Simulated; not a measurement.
# HgTe (P3_121): further runs, part 2 of 2

The steps go on from the part before.

### 4 Band structure, PBEsol

input.yaml reads:

```yaml
crystal:
  lattice:
    - [4.6554375016, 0.0, 0.0]
    - [-2.3277187508, 4.0317271421, 0.0]
    - [0.0, 0.0, 10.42318864]
  atoms:
    - { symbol: Hg, position: [0.68385847, 0.0, 0.3333333333] }
    - { symbol: Hg, position: [0.0, 0.68385847, 0.6666666667] }
    - { symbol: Hg, position: [0.31614153, 0.31614153, 0.0] }
    - { symbol: Te, position: [0.51442905, 0.0, 0.8333333333] }
    - { symbol: Te, position: [0.0, 0.51442905, 0.1666666667] }
    - { symbol: Te, position: [0.48557095, 0.48557095, 0.5] }
hamiltonian:
  xc: pbesol
  pseudopotentials: { kind: paw }
kpoints:
  mp_grid: { grid: [7, 7, 3] }
  band_path:
    path:
      - [[0.0, 0.0, 0.0], [0.5, 0.0, 0.0], [0.3333333333, 0.3333333333, 0.0], [0.0, 0.0, 0.0], [0.0, 0.0, 0.5], [0.5, 0.0, 0.5], [0.3333333333, 0.3333333333, 0.5], [0.0, 0.0, 0.5]]
      - [[0.5, 0.0, 0.5], [0.5, 0.0, 0.0]]
      - [[0.3333333333, 0.3333333333, 0.0], [0.3333333333, 0.3333333333, 0.5]]
    npoints: 14
scf:
  occupations: { method: fermi_dirac, width: 0.05 }
  n_extra_bands: 15
output:
  forces: true
  stress: true
  eigenvalues: true
  fatbands: false
```

On the command line:

```sh
$ dft run input.yaml --threads 2 --pin off --max-ram 5632MiB --backend cpu --events-out ev --progress --plain --runs-dir out
```

Run time: 59 s. Hardware: 2 threads of Intel Xeon at 2.70GHz, shared host; peak memory 1.1 GiB.

Results (log left out):

| Quantity | Value |
| --- | --- |
| Free energy | -61709.1000 eV |
| Pressure | -1.7 GPa |
| Largest force | 0.032 eV/Å |
| Band gap on the k mesh | 0.63 eV, indirect (least direct gap 0.78 eV) |
| Band gap along the path | 0.61 eV, indirect (least direct gap 0.76 eV) |

Forces on the atoms (eV/Å):
```
Hg  -0.032  0.000  0.000
Hg   0.016 -0.028  0.000
Hg   0.016  0.028  0.000
Te  -0.013  0.000  0.000
Te   0.006 -0.011  0.000
Te   0.006  0.011  0.000
```

Stress tensor (GPa, compression positive):
```
-1.59  0.00  0.00
 0.00 -1.59  0.00
 0.00  0.00 -1.94
```

Levels at the corners of the path, in eV from the valence-band top:
| point | band 52 | band 53 | band 54 | band 55 | band 56 | band 57 |
| --- | --- | --- | --- | --- | --- | --- |
| Γ | -0.20 | -0.18 | -0.18 | 0.61 | 2.13 | 2.13 |
| M | -1.33 | -1.05 | -0.88 | 0.70 | 1.53 | 1.75 |
| K | -1.37 | -0.99 | -0.99 | 0.83 | 1.55 | 1.55 |
| Γ | -0.20 | -0.18 | -0.18 | 0.61 | 2.13 | 2.13 |
| A | -0.27 | -0.27 | 0.00 | 1.43 | 1.43 | 2.05 |
| L | -1.92 | -1.06 | -0.79 | 0.98 | 1.57 | 2.31 |
| H | -2.28 | -2.02 | -0.92 | 1.73 | 2.16 | 2.16 |
| A | -0.27 | -0.27 | 0.00 | 1.43 | 1.43 | 2.05 |
| L | -1.92 | -1.06 | -0.79 | 0.98 | 1.57 | 2.31 |
| M | -1.33 | -1.05 | -0.88 | 0.70 | 1.53 | 1.75 |
| K | -1.37 | -0.99 | -0.99 | 0.83 | 1.55 | 1.55 |
| H | -2.28 | -2.02 | -0.92 | 1.73 | 2.16 | 2.16 |

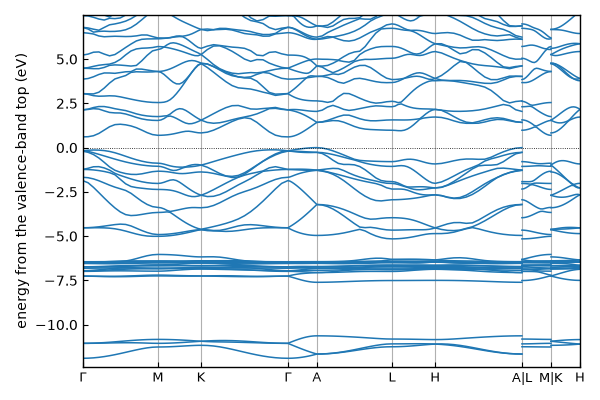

Bands along the path. Deeper bands lie below the picture.

Caveat: spin-orbit coupling is left out, which moves the levels of the heavy elements. PBEsol gaps usually lie below the measured ones, often by a third to a half.

### 5 Band structure, r2SCAN

Edit input.yaml of step 4 so:

```diff
@@ -13,3 +13,3 @@
 hamiltonian:
-  xc: pbesol
+  xc: r2scan
   pseudopotentials: { kind: paw }
@@ -30,2 +30,2 @@
   eigenvalues: true
-  fatbands: false
+  fatbands: true
```

On the command line:

```sh
$ dft run input.yaml --threads 2 --pin off --max-ram 5632MiB --backend cpu --events-out ev --progress --plain --runs-dir out
```

Wall time 2.8 min (2 threads of Intel Xeon at 2.70GHz, shared host); peak memory 1.5 GiB.

Results (log left out):

```yaml
Free_energy: -62468.9307 eV
Pressure: -0.2 GPa
Largest_force: 0.032 eV/Å
Band_gap_on_the_k_mesh: 0.90 eV, indirect (least direct gap 1.05 eV)
Band_gap_along_the_path: 0.87 eV, indirect (least direct gap 1.04 eV)
```

Forces on the atoms (eV/Å):
```
Hg   0.013  0.000  0.000
Hg  -0.006  0.011  0.000
Hg  -0.006 -0.011  0.000
Te  -0.032  0.000  0.000
Te   0.016 -0.028  0.000
Te   0.016  0.028  0.000
```

Stress tensor (GPa, compression positive):
```
-0.10  0.00  0.00
 0.00 -0.10  0.00
 0.00  0.00 -0.26
```

Levels at the corners of the path, in eV from the valence-band top:
```csv
point,band 52,band 53,band 54,band 55,band 56,band 57
Γ,-0.21,-0.18,-0.18,0.87,2.54,2.54
M,-1.34,-1.05,-0.88,1.00,1.89,2.05
K,-1.39,-0.98,-0.98,1.17,1.86,1.86
Γ,-0.21,-0.18,-0.18,0.87,2.54,2.54
A,-0.27,-0.27,0.00,1.76,1.76,2.55
L,-1.92,-1.05,-0.77,1.28,1.82,2.75
H,-2.26,-2.03,-0.87,1.98,2.45,2.45
A,-0.27,-0.27,0.00,1.76,1.76,2.55
L,-1.92,-1.05,-0.77,1.28,1.82,2.75
M,-1.34,-1.05,-0.88,1.00,1.89,2.05
K,-1.39,-0.98,-0.98,1.17,1.86,1.86
H,-2.26,-2.03,-0.87,1.98,2.45,2.45
```

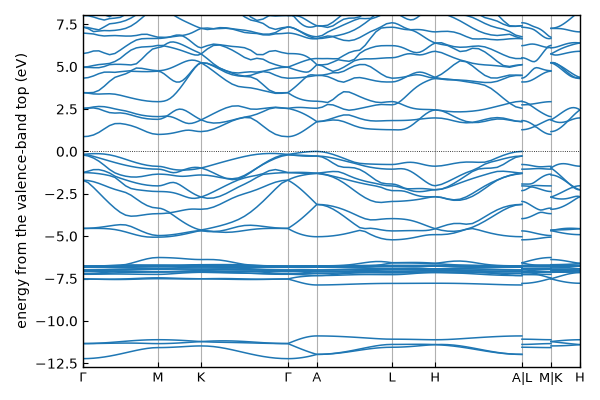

Bands along the path. Deeper bands lie below the picture.

Caveat: spin-orbit coupling is left out, which moves the levels of the heavy elements. r2SCAN opens gaps a little over a GGA but as a rule still falls short of measured ones.

### 6 Overview

| level | cutoff (eV) | gap on the mesh (eV) | pressure (GPa) | largest force (eV/Å) |
| --- | --- | --- | --- | --- |
| LDA | 420 | 0.60 | -3.2 | 0.12 |
| PBE | 420 | 0.67 | 1.0 | 0.15 |
| PBEsol | 420 | 0.63 | -1.7 | 0.03 |
| r2SCAN | 500 | 0.90 | -0.2 | 0.03 |

Alike in all rows: task band structure; potentials or basis built-in PAW; no spin polarisation; cell as given; k mesh 7 × 7 × 3; smearing fermi-dirac 0.05 eV.

On the cell as given the gap runs from 0.57 eV (LDA) to 0.87 eV (r2SCAN). The pressure there spans -3.2 GPa (LDA) to 1.0 GPa (PBE); a positive pressure means that this level wants a larger cell, a negative one a smaller.

Caveats: spin-orbit coupling is left out, which moves the levels of the heavy elements.

Absolute energies hang on the potentials; compare differences alone.
